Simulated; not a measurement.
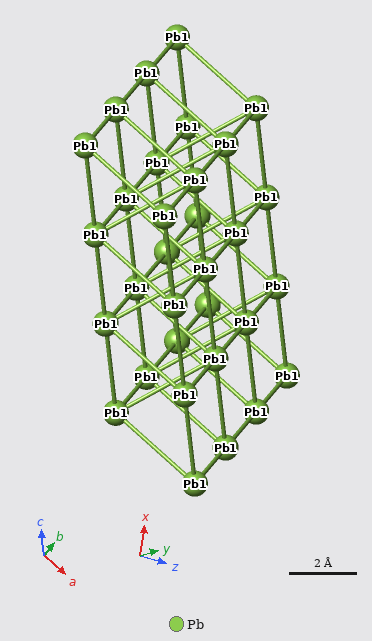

Crystalline Pb (Im-3m): the ratio of the cell's length along [111] to its lengths across, counted as 1 for the reference, is changed at fixed volume (a trigonal path), with the atoms kept at their fractional coordinates. x, y and z are the Cartesian axes of the input. The picture shows the reference cell. A ball-and-stick model of the cell of the calculation, repeated 1 × 3 × 3 with one cell outlined, seen slightly off an axis.

These are results of DFT LDA, scalar-relativistic, plane waves, PAW, not measurements. Settings: plane-wave cutoff 420 eV; k-point mesh 18 × 18 × 18; occupations gaussian; smearing width 0.15 eV; no spin polarisation. Energies (free energies at the smearing named) are counted from the cell as listed in its source, which wasn't relaxed.

Input
```yaml
crystal:
  lattice:
    - [-1.9796595667, 1.9796595667, 1.9796595667]
    - [1.9796595667, -1.9796595667, 1.9796595667]
    - [1.9796595667, 1.9796595667, -1.9796595667]
  atoms:
    - { symbol: Pb, position: [0.0, 0.0, 0.0] }
basis:
  ecutwfc: 420
kpoints:
  mp_grid: { grid: [18, 18, 18] }
hamiltonian:
  xc: lda
scf:
  occupations: { method: gaussian, width: 0.15 }
output:
  forces: true
  stress: true
  eigenvalues: true
```

Predict the energy profile (the relative ratio: 0.50, 0.60, 0.71, 0.85, 0.93, 1.00, 1.08, 1.20, 1.41, 1.70, 2.00).

Answer.
```tsv
axial ratio over its reference value	E − E(ref) (meV/atom)
0.50	4439
0.60	1654
0.71	518
0.85	76
0.93	14
1.00	0
1.08	11
1.20	46
1.41	117
1.70	121
2.00	117
```

Of the computed points the lowest is at the relative ratio 1.00, 0 meV/atom. The unrelaxed reference is under a pressure of −3.1 GPa. The distortion takes the space group from Im-3m to R-3m, except for Pm-3m at 2.00. At the relative ratio 2.00 the cell of the drawing goes a 3.429 → 3.143 Å, b 3.429 → 3.143 Å, c 3.429 → 3.143 Å, α 109.5° → 90.0°, β 109.5° → 90.0°, γ 109.5° → 90.0°.

Timing: 11 of the runs behind this (LDA single point) took 1.1 to 4.1 s of wall time each (median 3.1 s), on one thread (processor not recorded). The program was a development build.
